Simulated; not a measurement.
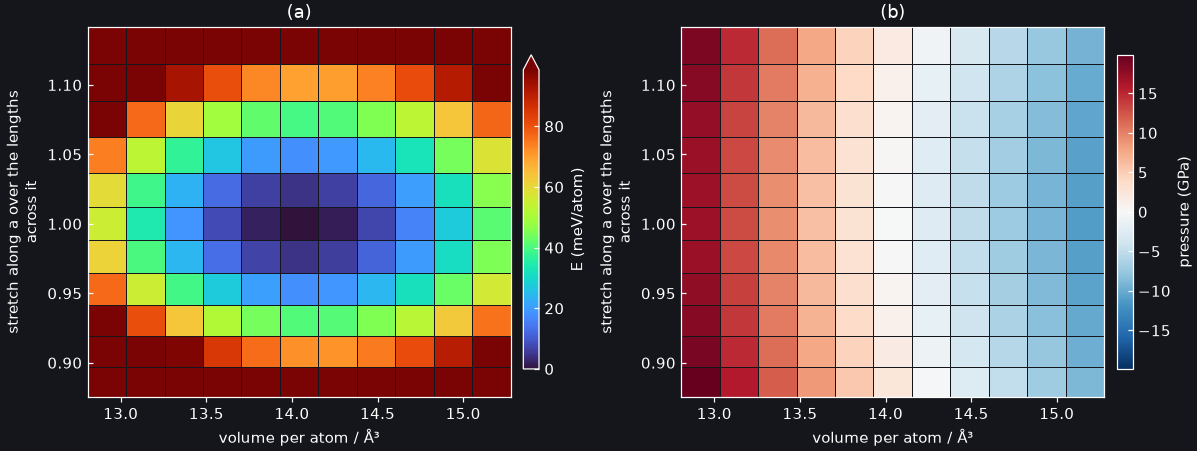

Al2Ru (Fddd, No. 70; 6 atoms in the cell). The energy is mapped over volume and the cell's shape. The first coordinate is: volume per atom; the second: stretch along a over the lengths across it, relative to the relaxed cell. Nothing is relaxed (fractional coordinates fixed). The scan uses an 11 × 11 grid. Points are written as (first, second). Energies: meV/atom, counted from the lowest grid point. 66 points of the grid have a gap on the k-mesh. These are results of DFT PBE, scalar-relativistic, plane waves, PAW, not measurements. Settings: cutoff 420 eV, k-mesh 10×10×10, gaussian smearing 0.03 eV, no spin polarisation.

Panel (a) is the energy and panel (b) the computed pressure on the same grid.

In the figure: one coloured cell a grid point, one colour for all values above the top of the scale.

Question: How does the pressure vary over the map, and what is it at the lowest grid point?

Answer: It runs from −11.1 GPa at (15.165 Å³, 1.000) to 19.9 GPa at (12.919 Å³, 0.886). At the lowest grid point, (14.042 Å³, 1.000), it is 0.0 GPa. The pressure is minus the slope of the energy with volume, so it vanishes at the true minimum, which need not be a grid point.

PAW datasets: the set soft_1.

Run time: the run behind this (6 atoms in its input) took 12 min of wall time on 4 threads of Intel Xeon Platinum 8259CL (Skylake/Cascade Lake). Command: `dft run input.yaml --threads 4 --pin off --max-ram 8192MiB --backend cpu --events-out ev --progress --plain --runs-dir out`. The host was shared, so the time is rough. The program was a development build.
